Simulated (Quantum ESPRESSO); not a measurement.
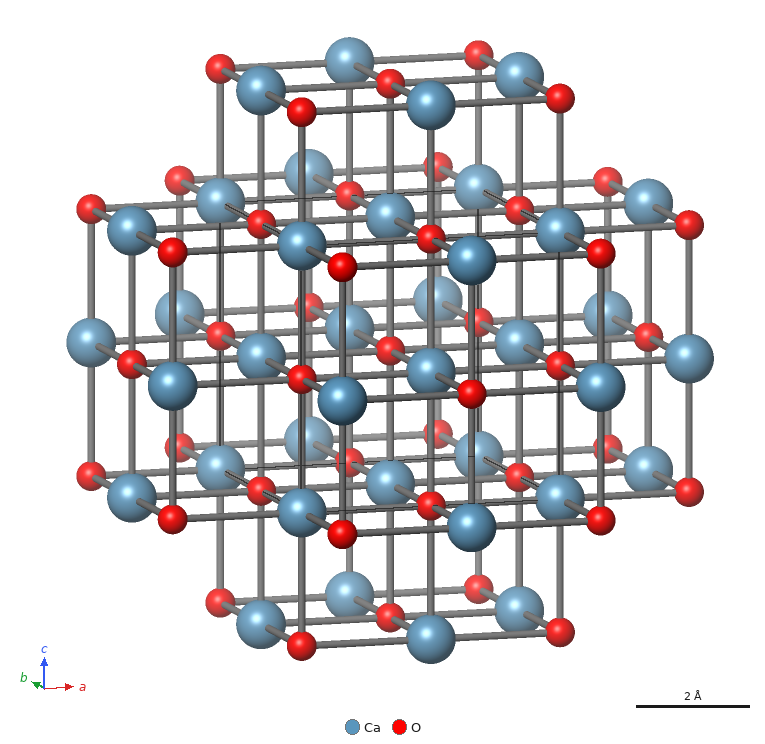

CaO, rock salt (NaCl type), space group Fm-3m (No. 225), a = 4.807 Å, b = 4.807 Å, c = 4.807 Å, α = 90.00°, β = 90.00°, γ = 90.00°. An orthographic ball-and-stick view of the structure, slightly off an axis. The wireframe shows the conventional unit cell. Outside the box, the atoms bonded to those within are drawn. This one geometry was run with six functionals. The cell is a structure listed in the Materials Project.

Alike in all runs: Quantum ESPRESSO 7.5; cutoff 1143 eV; k mesh 8 × 8 × 8 on the run's cell of 2 atoms; occupations fermi-dirac, width 0.05 eV; no spin polarisation; no spin-orbit coupling. Potentials: PseudoDojo 0.4.1 SR LDA standard for LDA; PseudoDojo 0.4.1 SR PBE standard for AM05, BLYP, WC and PBE; PseudoDojo 0.4.1 SR PBEsol standard for PBEsol.

| level | pressure (GPa) | gap (eV) |
| --- | --- | --- |
| LDA | ? | ? |
| AM05 | -1.9 | 3.79 |
| BLYP | 4.3 | 3.95 |
| WC | -2.8 | 3.76 |
| PBE | 1.3 | 3.85 |
| PBEsol | -3.0 | 3.75 |

> Fill in the row of LDA.

Pressure -7.3 GPa; gap 3.68 eV. That is the lowest pressure of all.

> Order the levels by the equilibrium volume that these pressures point to, smallest first.

LDA (-7.3 GPa), PBEsol (-3.0 GPa), WC (-2.8 GPa), AM05 (-1.9 GPa), PBE (1.3 GPa), BLYP (4.3 GPa). A higher pressure at one volume points to a larger equilibrium volume, as long as the bulk moduli are alike; rows a few tenths of a GPa apart can't be told apart.

Gaps are the least found among the computed k-points; where the band edges lie elsewhere, the true gap is smaller, at times by an eV.

Caveat: rows whose functional differs from that of their potentials carry a shift in pressure and volume, which can reorder them.

Timing: 6 timed runs behind this (inputs of 2 atoms) took 2.3 to 2.9 min of wall time each (median 2.5 min), on one thread of Intel Xeon 6975P-C (Granite Rapids). The hosts were shared with other jobs, which can slow a run.
